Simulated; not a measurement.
Input file:

```
crystal:
  lattice:
    - [3.3015289967, 0.0, 0.0]
    - [-1.6507644983, 2.8592079825, 0.0]
    - [1.6507644983, 0.9530693275, 2.4874830502]
  atoms:
    - { symbol: Hf, position: [0.0, 0.5, 0.5] }
    - { symbol: "N", position: [0.0, 0.0, 0.0] }
basis:
  ecutwfc: 420
kpoints:
  mp_grid: { grid: [12, 12, 14] }
hamiltonian:
  xc: pbesol
scf:
  occupations: { method: gaussian, width: 0.1 }
output:
  forces: true
  stress: true
  eigenvalues: true
  write_density: true
  write_potential: true
  elf: true
  volumetric_format: npy
relax:
  adjacent_minimum: "off"
  f_tol: 0.01
  max_steps: 50
  cell: { fix: [a, b, gamma], stress_tol: 0.1 }
```

Run with:

```sh
dft run input.yaml --threads 2 --pin off --max-ram 6144MiB --backend cpu --events-out ev --progress --plain --runs-dir out
```

Below, planes, directions and counts refer to the conventional cell (a = 3.30 Å, b = 3.30 Å, c = 7.57 Å, α = 90.00°, β = 89.94°, γ = 120.00°).

The fields are those of the relaxed geometry.

Space group R-3m; computed pressure about −11 GPa in this cell; computed without spin polarisation.

The calculation used an electronic-structure code, DFT PBEsol, scalar-relativistic, plane waves, PAW.

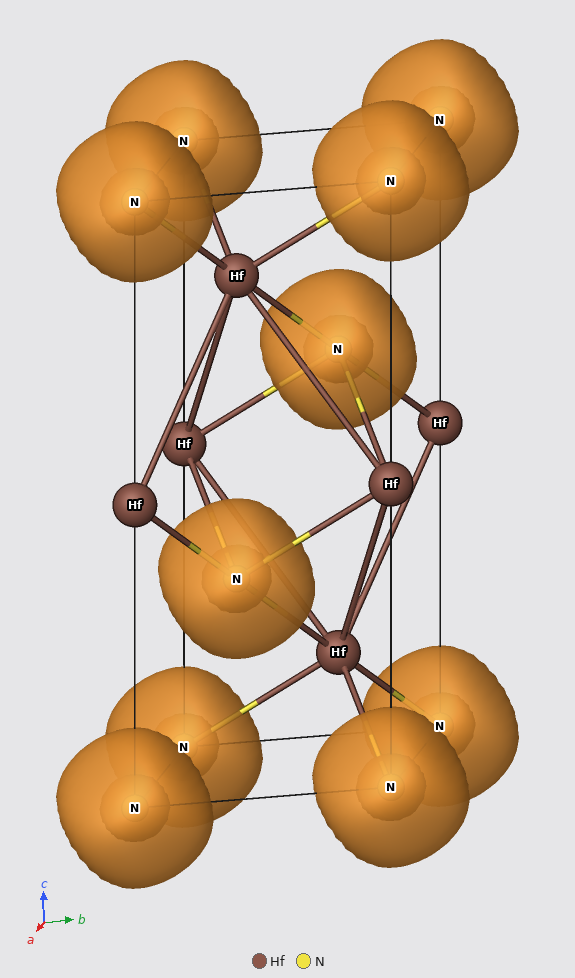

HfN. Isosurface of the electron localisation function at 0.65 (orange), seen slightly off an axis. Only the valence region is drawn (cores and ρ < 0.01 e/Å³ removed). Sticks mark near contacts.

Core electrons are frozen (PAW), and the valence fields are smoothed inside the atomic spheres.

**Identify the bonds, lone pairs and shells in this picture.**

The surface consists of three regions wrapped around N (the valence shell of each), counted in one cell of 6 atoms. Regions shared between cells count once. Along the contacts the grid gives the following. Hf–N (2.28 Å): the ELF peaks at about 0.80 in the valence shell of N, 0.7 Å from its nucleus, and is about 0.15 at the midpoint: no shared electron pair shows on this line. Hf–Hf (3.16 Å): the ELF is about 0.20 at the midpoint; no shared electron pair shows on this line.

**Does the calculation make it a metal, or give it a gap?**

It has no gap at the Fermi level in this calculation.

Time and hardware: the PBEsol cell relaxation behind this (2 atoms in its input) took 30 s (wall time) on 2 threads (processor not recorded). The program was a development build.
